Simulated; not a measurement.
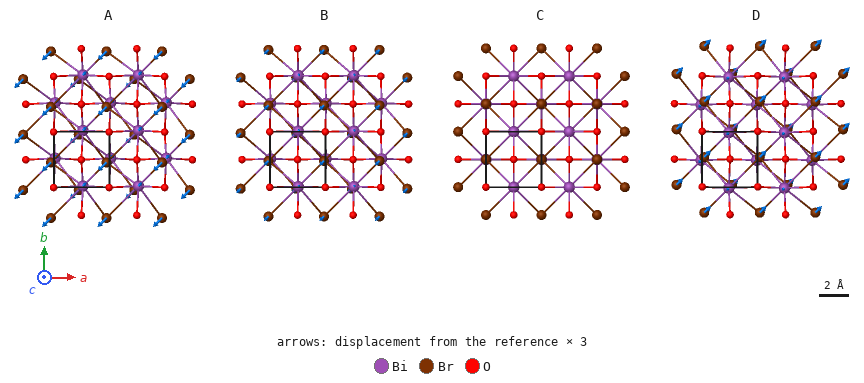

Energy scan for solid BiBrO (P4/nmm), in which a normal mode at the zone centre (one arbitrary combination within a set of 2 degenerate modes) is frozen in with the cell fixed, the amplitude being the largest displacement of an atom. The picture is a ball-and-stick view of the cell of the calculation, repeated 2 × 2 × 1 with one cell outlined, seen along the c axis. Blue arrows: displacements from the reference.

These are results of DFT PBEsol, scalar-relativistic, plane waves, PAW, not measurements. (plane-wave cutoff 420 eV; k-point mesh 8 × 8 × 4; occupations gaussian; smearing width 0.05 eV; no spin polarisation). Energies (free energies at the smearing named) are counted from the relaxed crystal.

**Rank the frames from lowest to highest energy.**

Lowest first: C (the amplitude 0.00 Å, 0.0 meV/cell), B (the amplitude −0.15 Å, 43.1 meV/cell), D (the amplitude 0.225 Å, 107.0 meV/cell), A (the amplitude −0.30 Å, 215.0 meV/cell). Over the whole scan: the harmonic wavenumber of the mode is 65 cm⁻¹, a stable vibration. The lowest computed point lies at the amplitude 0.00 Å (0.0 meV/cell). The well is symmetric. At the highest point the shortest interatomic distance is 2.23 Å, against 2.32 Å in the reference.

Wall-clock times, where recorded: PBEsol single point (9 runs, 6 atoms), 8.3 to 21 s each; PBEsol phonon run, 96 s. They ran on 2 threads of Arm Neoverse V1. The times give a sense of scale, and aren't a controlled comparison. The hosts were shared with other jobs. The program was a development build.
